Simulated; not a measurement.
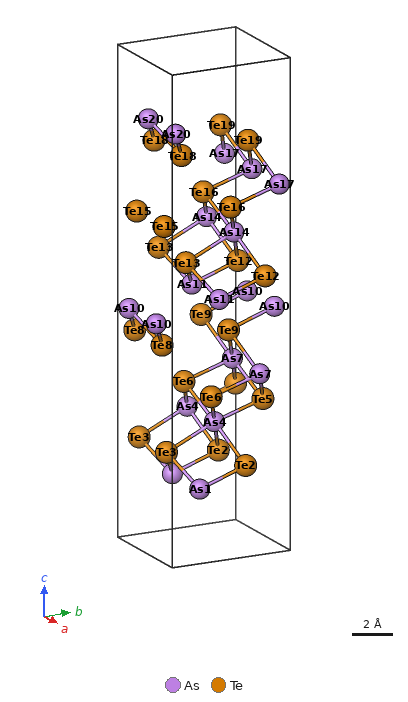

**Figure 1.** The input geometry (ball-and-stick view of the 2 × 1 repeat of the cell, with the vacuum cut short, seen slightly off an axis; atoms are numbered from 1 in the order of the input). An atom can appear more than once, as a periodic image.

Single-point calculation of Te3As2 (part 1 of 2)

- system: Te3As2 (slab, 20 atoms in the cell)
- method: DFT PBEsol, scalar-relativistic, plane waves, PAW, no spin polarisation

The structure derives from an entry of the Crystallography Open Database. It belongs to a series of runs on one base structure; here: (0 0 1) slab cut from the bulk. Figures and captions count atoms from 1; the log counts them from 0 in places.

**Output**
```
Warning: crystal.symmetry: narrowed to the stabiliser of the k-point mesh — unitary ops 2 → 1; excluded 1 operation that carries a point of the 9×5×1 mesh (shift [0, 0, 0]) off the mesh (the run samples exactly the mesh kpoints.mp_grid names, as under crystal.symmetry.detect: false, and its converged state has the mesh's symmetry, not the crystal's; ε∞, the Born charges and the force constants of a linear response (`dielectric:` by the response, `phonons.method: dfpt`) are averaged over those of the crystal's operations that the state keeps within a tolerance, where `mesh_tensors`, `unaveraged_element` or `gamma_mean_max_change_ev_ang2` stands beside them; a row that `dielectric.field_direction` solves alone is averaged likewise, with nothing beside; a Γ-centred mesh of equal divisions is mapped onto itself by every operation and keeps the whole group, as does a half-shifted one under kpoints.further_shifts: images)
Engine: dft, x86_64-unknown-linux-gnu
Pseudopotentials: kind: paw
Pseudopotential: As, paw, valence charge 15, recommended cutoff 420 eV (normal), As.paw
Pseudopotential: Te, paw, valence charge 16, recommended cutoff 420 eV (normal), Te.paw
Functional definition: PBEsol
  exchange = pbesol_x
  correlation = pbesol_c
Crystal: 20 atoms, lattice volume = 949.625 Å³
Basis set: ecut = 420 eV, 18627 PW (Γ), exchange–correlation on 54×100×450 points (8 copies of the dense FFT grid, shifted against one another)
Bands: 188, of which v1, the nominal top of the filled ones, is band 156 counted from 1 (155 counted from 0)
Symmetry: 1 space group operations
k-points: 23 of 45 (time reversal used)
Non-local potential: As, projectors of the file, l = 0: 2, l = 1: 2, l = 2: 3, l = 3: 1
Non-local potential: Te, projectors of the file, l = 0: 2, l = 1: 2, l = 2: 2, l = 3: 2
PAW form: soft (Blöchl's): semilocal exchange-correlation on the pseudo side does not see the compensation charge
PAW frozen core: As, regenerated for the run's functional, and the local potential with it (the file was generated under x = pbe(κ = 0.804, μ = 0.2195149727645171), c = pbe(β = 0.06672455060314922))
PAW frozen core: Te, regenerated for the run's functional, and the local potential with it (the file was generated under x = pbe(κ = 0.804, μ = 0.2195149727645171), c = pbe(β = 0.06672455060314922))
PAW one-centre angular grid: As, 590 points (default); XC on 64 Gauss nodes
PAW one-centre angular grid: Te, 590 points (default); XC on 64 Gauss nodes
Initial density: superposition of atomic densities (neutral atoms: chi_scale 0, normalization atom), corrected by the library's trained network
Initial wavefunctions: pseudopotential atomic-orbital guess
Functional: x = pbesol(κ = 0.804, μ = 0.12345679012345678), c = pbesol(β = 0.046)
SCF iter   1: F=—  HF=-121321.670039 eV  |F-HF|=—  |Δ(HF+E_count)|=         —  Δρ=2.08e-3  dr2=1.72e-1  ethr=1.77e-3  p=0.000 e·Å  D=2.04e-12 V/Å  ΔV_dip=-0.00 eV  dr2_dipole=1.67e-7  V_vac-E_F(+/−)=4.69/4.69 eV  ⟨swp⟩=6.2  Hψ=16520  notcnv=0  defer=229
efield: sawtooth ramp at fractional position 0.9800 (placed from the atoms, in the widest stretch of the axis that holds none; the zero of the levels goes with the place), width 0.0400; the density the first Hamiltonian is built on has a dipole p = 0.000 e·Å; the dipole correction subtracts the counter field D = 2.04e-12 V/Å, which shifts the + side's vacuum level by -0.00 eV against the − side's; the planar-averaged density in the ramp window peaks in size at 2.3e-5 e/Å³
preconditioner: auto → Resta (q_TF=auto, 2.266 Å⁻¹)  ε∞=3.2  [insulator: Δε(μ)=0.287 eV  Ē_g=8.639 eV  σ=0.050 eV  W_gap=1.00  n_scr=212 (ndim 8)  ℏωp=12.8 eV  f_vac=0.399  D(μ)=0.00/eV (n_scr^D=0)  ε∞_Penn≈3.2  vacuum switching on, ρ_ref=5.4e-3 e/Å³]
SCF iter   2: F=—  HF=-121321.643434 eV  |F-HF|=—  |Δ(HF+E_count)|=   2.66e-2  Δρ=1.23e-3  dr2=7.27e-2  ethr=5.52e-5  p=-0.000 e·Å  D=-4.05e-5 V/Å  ΔV_dip=0.00 eV  dr2_dipole=9.03e-6  V_vac-E_F(+/−)=4.49/4.49 eV  ⟨swp⟩=2.3  Hψ=6377  notcnv=0  defer=589
SCF iter   3: F=—  HF=-121321.640696 eV  |F-HF|=—  |Δ(HF+E_count)|=   2.74e-3  Δρ=7.38e-4  dr2=6.30e-2  ethr=2.33e-5  p=0.001 e·Å  D=1.59e-4 V/Å  ΔV_dip=-0.01 eV  dr2_dipole=1.16e-4  V_vac-E_F(+/−)=4.57/4.58 eV  ⟨swp⟩=2.0  Hψ=4555  notcnv=0  defer=589
SCF iter   4: F=—  HF=-121321.639304 eV  |F-HF|=—  |Δ(HF+E_count)|=   1.39e-3  Δρ=4.72e-4  dr2=1.65e-2  ethr=2.02e-5  p=-0.002 e·Å  D=-3.32e-4 V/Å  ΔV_dip=0.01 eV  dr2_dipole=4.99e-4  V_vac-E_F(+/−)=4.51/4.50 eV  ⟨swp⟩=2.0  Hψ=4066  notcnv=0  defer=589
SCF iter   5: F=—  HF=-121321.639010 eV  |F-HF|=—  |Δ(HF+E_count)|=   2.95e-4  Δρ=2.91e-4  dr2=5.85e-3  ethr=5.30e-6  p=0.004 e·Å  D=7.62e-4 V/Å  ΔV_dip=-0.03 eV  dr2_dipole=2.64e-3  V_vac-E_F(+/−)=4.48/4.51 eV  ⟨swp⟩=2.0  Hψ=3987  notcnv=0  defer=589
SCF iter   6: F=—  HF=-121321.639421 eV  |F-HF|=—  |Δ(HF+E_count)|=   4.11e-4  Δρ=2.12e-4  dr2=1.11e-2  ethr=1.88e-6  p=-0.008 e·Å  D=-1.51e-3 V/Å  ΔV_dip=0.05 eV  dr2_dipole=1.04e-2  V_vac-E_F(+/−)=4.51/4.46 eV  ⟨swp⟩=2.0  Hψ=4239  notcnv=0  defer=589  recentre
SCF iter   7: F=—  HF=-121321.639010 eV  |F-HF|=—  |Δ(HF+E_count)|=   4.10e-4  Δρ=1.49e-4  dr2=1.33e-3  ethr=1.88e-6  p=0.002 e·Å  D=3.72e-4 V/Å  ΔV_dip=-0.01 eV  dr2_dipole=6.24e-4  V_vac-E_F(+/−)=4.48/4.49 eV  ⟨swp⟩=2.0  Hψ=4093  notcnv=0  defer=589
SCF iter   8: F=—  HF=-121321.639078 eV  |F-HF|=—  |Δ(HF+E_count)|=   6.74e-5  Δρ=4.04e-5  dr2=7.70e-5  ethr=4.25e-7  p=0.000 e·Å  D=7.96e-5 V/Å  ΔV_dip=-0.00 eV  dr2_dipole=2.98e-5  V_vac-E_F(+/−)=4.47/4.48 eV  ⟨swp⟩=2.0  Hψ=3934  notcnv=0  defer=589
SCF iter   9: F=—  HF=-121321.639163 eV  |F-HF|=—  |Δ(HF+E_count)|=   8.49e-5  Δρ=1.45e-5  dr2=2.69e-6  ethr=2.47e-8  p=0.000 e·Å  D=5.80e-6 V/Å  ΔV_dip=-0.00 eV  dr2_dipole=2.16e-7  V_vac-E_F(+/−)=4.47/4.47 eV  ⟨swp⟩=2.0  Hψ=5007  notcnv=0  defer=590
SCF iter  10: F=—  HF=-121321.639167 eV  |F-HF|=—  |Δ(HF+E_count)|=   3.99e-6  Δρ=4.69e-6  dr2=4.48e-7  ethr=8.62e-10  p=0.000 e·Å  D=5.08e-6 V/Å  ΔV_dip=-0.00 eV  dr2_dipole=3.26e-8  V_vac-E_F(+/−)=4.47/4.47 eV  ⟨swp⟩=2.0  Hψ=5018  notcnv=0  defer=590
SCF iter  11: F=—  HF=-121321.639167 eV  |F-HF|=—  |Δ(HF+E_count)|=   3.82e-7  Δρ=2.53e-6  dr2=6.88e-7  ethr=1.44e-10  p=-0.000 e·Å  D=-7.14e-6 V/Å  ΔV_dip=0.00 eV  dr2_dipole=2.52e-8  V_vac-E_F(+/−)=4.47/4.47 eV  ⟨swp⟩=2.0  Hψ=5851  notcnv=0  defer=590
SCF iter  12: F=—  HF=-121321.639167 eV  |F-HF|=—  |Δ(HF+E_count)|=   1.11e-8  Δρ=1.26e-6  dr2=1.36e-7  ethr=1.44e-10  p=0.000 e·Å  D=3.95e-6 V/Å  ΔV_dip=-0.00 eV  dr2_dipole=1.21e-8  V_vac-E_F(+/−)=4.47/4.47 eV  ⟨swp⟩=2.0  Hψ=4407  notcnv=0  defer=590
SCF iter  13: F=-121321.639167 eV  HF=-121321.639167 eV  |F-HF|=7.97e-9  |Δ(HF+E_count)|=   5.49e-9  Δρ=6.61e-7  dr2=9.00e-9  ethr=3.21e-11  p=0.000 e·Å  D=3.78e-7 V/Å  ΔV_dip=-0.00 eV  dr2_dipole=5.15e-12  V_vac-E_F(+/−)=4.47/4.47 eV  ⟨swp⟩=19.1  Hψ=31847  notcnv=0
SCF 1 converged in 13 iterations: F = -121321.639167 eV  dr2 = 9.00e-9
  greatest PAW one-centre occupation: 0.999 electrons in one spin orbital (limit 2), on the As atom at site 3 (counted from 0), in its partial waves of l = 2
```

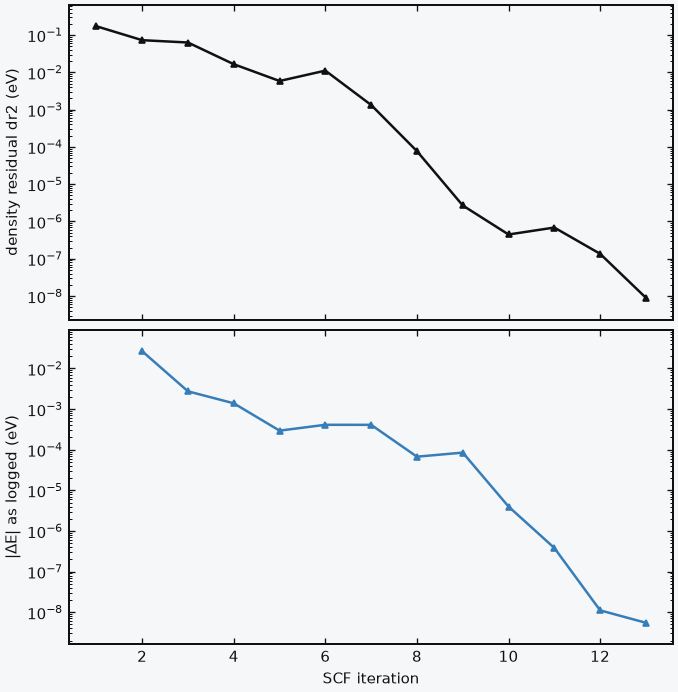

**Figure 2.** Convergence of the self-consistent field: density residual dr2 and size of the energy change against the SCF iteration. The residual falls almost steadily, with no more than small rises.

```
WARN: The output density's exchange-correlation potential varies sharply where the density is thin. Do not read a vacuum level from v_tot or v_xc, or from such a field of the output density. On a cell that repeats whose density bears no net charge and no dipole along the vacuum's axis use v_es (v_loc + v_h of the components); under efield.dipole_correction with no amplitude use v_es + v_field, which holds any external_charges[].barrier, or the levels of the report's work_function block, which leave it out; under a non-zero efield.amplitude the vacuum is tilted and has no level; on a cell that repeats and bears such a dipole with no correction it is tilted too, and efield.dipole_correction with no amplitude gives each side of its ramp a level where efield: is served; in a cell that repeats whose density bears a net charge (total_charge, or a fill off its count) it is curved and has none; of a slab under crystal.periodic whose density bears no net charge use v_es, which has a level on each side, short of where the two are joined; of another it falls or rises all the way out and has none; of a slab beside external_charges read slab_vacuum_level instead, which it has where they leave it neutral. The grid or the basis barely resolves most such structure, and the values can differ between equally converged runs; as a rule a tighter scf.convergence.dr2_threshold does not remove it. Where the density itself ripples (under the LDA too) a higher basis.ecutwfc lessens it. The files hold the spikes' plane waves up to the density's cutoff. Files: v_tot_of_output_density and the like, and their columns of v_z.tsv (output.write_potential); v_xc_of_output_density and the like, and their columns of v_comp_z.tsv (output.write_potential_components). Measured: with its Gaussian average of σ = 0.25 Å subtracted twice, the exchange-correlation potential is over 0.1 eV at 76 of the grid points where the equally averaged density (valence and model cores) is under 1e-3 e/Å³, and 0.153 eV at the most among them, at an averaged density of 8.9e-4 e/Å³. The input density's (outcome.potential() and, of a run that writes arrays, v_tot and v_xc) is over 0.1 eV, so measured, at 73 points of its own thin density, 0.153 eV at the most. See output.write_potential in the manual, Limitations
SCF converged after 13 iterations
Free energy (F): -121321.639167 eV
Harris-Foulkes:  -121321.639167 eV  (|F-HF|=7.97e-9)
Internal energy: -121321.639150 eV  (E = F + TS)
E sigma→0 (E₀):  -121321.639158 eV
Entropy (-TS):   -0.000017 eV (-0.001 meV/atom)
Fermi energy:    3.762283 eV
Dipole field:    D = -0.000001 V/Å  (p = -0.000005 e·Å, saw-weighted, corrected)
Work function:   Φ+ = 4.4707 eV   Φ− = 4.4707 eV
Levels:          The Fermi level and band energies are counted from a zero that moves with the ramp; work functions are not
--- Per-component energies (eV) ---
  E_band       = -6780.627288
  E_kinetic    = 2982.216751
  E_local      = -330980.735335  (includes V_loc(G=0)·N_el)
  E_nonlocal   = -9043.852040
  E_hartree    = 167419.782103
  E_xc         = -2107.355244
  E_vxc        = -1879.334021  (∫ρ·V_xc dr)
  E_paw        = -69350.376133  (= ΣΔE_a)
  E_vpaw       = -2698.481607  (= ΣTr[D̂ρ^β])
  E_aug_tail   = -0.002109  (compensation charges beyond the density's cutoff)
  E_efield     = 0.000000  (sawtooth field / dipole correction)
  E_vefield    = 0.000000  (∫n·V_field dr)
  E_ewald      = 119746.453646
  E_core_change = 12.229212  (= ΣΔE_core)
  E_smearing   = -0.000017  (= −TS)
  E_closure    = -0.000000  (closes the sum)
  Σ components = -121321.639167   (vs F -121321.639167, Δ=0.00e0)
--- Forces (eV/Å), atoms counted from 1 ---
  atom   1  As    -0.00025424     0.22815426     0.87445033
  atom   2  Te    -0.00019697    -0.53622150    -0.12186578
  atom   3  Te     0.00079485     0.12217603    -0.35044869
  atom   4  As     0.00001372     0.37538888    -0.32445368
  atom   5  Te    -0.00046831    -0.05582326    -0.05017871
  atom   6  Te    -0.00028908    -0.10987776    -0.01494721
  atom   7  As     0.00115770    -0.01436108     0.01441895
  atom   8  Te     0.00069861     0.01833136    -0.01725673
  atom   9  Te    -0.00046467    -0.03883950     0.03851648
  atom  10  As    -0.00063620     0.00617820     0.00955678
  atom  11  As     0.00063622    -0.00618807    -0.00954016
  atom  12  Te     0.00046466     0.03884774    -0.03852572
  atom  13  Te    -0.00069862    -0.01833022     0.01724931
  atom  14  As    -0.00115769     0.01435838    -0.01441267
  atom  15  Te     0.00028909     0.10987689     0.01495460
  atom  16  Te     0.00046830     0.05582638     0.05017850
  atom  17  As    -0.00001372    -0.37538779     0.32443421
  atom  18  Te    -0.00079486    -0.12217047     0.35045084
  atom  19  Te     0.00019698     0.53622034     0.12187669
  atom  20  As     0.00025425    -0.22815796    -0.87445489
  max |Σ_I F_I| component: 2.44e-6 eV/Å
--- Stress (GPa, compression-positive) ---
       -0.676307      -0.000008      -0.000977
       -0.000008      -0.202791      -0.046926
       -0.000977      -0.046926      -0.709765
  P = ⅓ Tr σ = -0.5296 GPa (-5.296 kbar)
--- Band table (eV; the first three rows and the last of 23) ---
  k-point 0: bands = ["-33.5144", "-33.5144", "-33.5134", "-33.5134", "-33.4009", "-33.4009", "-33.3757", "-33.3757", "-33.3504", "-33.3504", "-33.1616", "-33.1615", "-33.1367", "-33.1366", "-33.1346", "-33.1322", "-33.1317", "-33.1316", "-33.1129", "-33.1115", "-33.0635", "-33.0635", "-33.0628", "-33.0626", "-33.0607", "-33.0606", "-33.0500", "-33.0499", "-33.0497", "-33.0495", "-33.0482", "-33.0482", "-33.0435", "-33.0435", "-33.0415", "-33.0395", "-33.0382", "-33.0371", "-33.0359", "-33.0357",
      "-32.9842", "-32.9842", "-32.9806", "-32.9806", "-32.9755", "-32.9754", "-32.9748", "-32.9748", "-32.9723", "-32.9723", "-32.8600", "-32.8600", "-32.8099", "-32.8098", "-32.8049", "-32.8049", "-32.6908", "-32.6908", "-32.6884", "-32.6884", "-32.5163", "-32.5163", "-32.5160", "-32.5160", "-32.4674", "-32.4674", "-32.4628", "-32.4627", "-32.4582", "-32.4582", "-32.4568", "-32.4567", "-32.4559", "-32.4559", "-32.4541", "-32.4540", "-32.4526", "-32.4526", "-32.4450", "-32.4450",
      "-32.4448", "-32.4447", "-32.4356", "-32.4356", "-32.4202", "-32.4193", "-32.4116", "-32.4110", "-32.4031", "-32.4024", "-32.3847", "-32.3847", "-32.3783", "-32.3782", "-32.3763", "-32.3763", "-32.3627", "-32.3627", "-32.3606", "-32.3606", "-10.3272", "-10.1197", "-9.8166", "-9.4579", "-9.0377", "-8.7257", "-7.9910", "-7.9430", "-7.5859", "-7.4876", "-7.3080", "-7.2502", "-6.6003", "-6.2317", "-5.8037", "-5.4132", "-5.0868", "-4.8949", "-4.8402", "-4.4325",
      "-2.1054", "-1.7884", "-1.2128", "-0.5117", "-0.1596", "0.2496", "0.3454", "0.3661", "0.4353", "0.5239", "0.5609", "0.6554", "0.7616", "1.0432", "1.1307", "1.1585", "1.1753", "1.2910", "1.7218", "1.8349", "1.9141", "2.0686", "2.2780", "2.4917", "2.4973", "2.7361", "2.7968", "2.8279", "3.1253", "3.1830", "3.2222", "3.2901", "3.3822", "3.4357", "3.4461", "3.4974", "4.0145", "4.3352", "4.6242", "4.9383",
      "4.9408", "5.1116", "5.1136", "5.2198", "5.2843", "5.4083", "5.5262", "5.6095", "5.6508", "5.6674", "5.8037", "5.8887", "5.9490", "6.0670", "6.1079", "6.3395", "6.3771", "6.6699", "6.8061", "7.2220", "7.3149", "7.8065", "7.9410", "8.0085", "8.5827", "8.7355", "9.0547", "9.2435"]
```

The PBEsol single point behind this (20 atoms in its input) took 3.4 min of wall time on 2 threads of Intel Xeon 6975P-C (Granite Rapids), with a peak memory of 3.8 GiB. Launch command: `dft run input.yaml --threads 2 --pin off --max-ram 5120MiB --backend cpu --events-out ev --progress --plain --runs-dir out`. The host was shared with other jobs. The program was a development build.
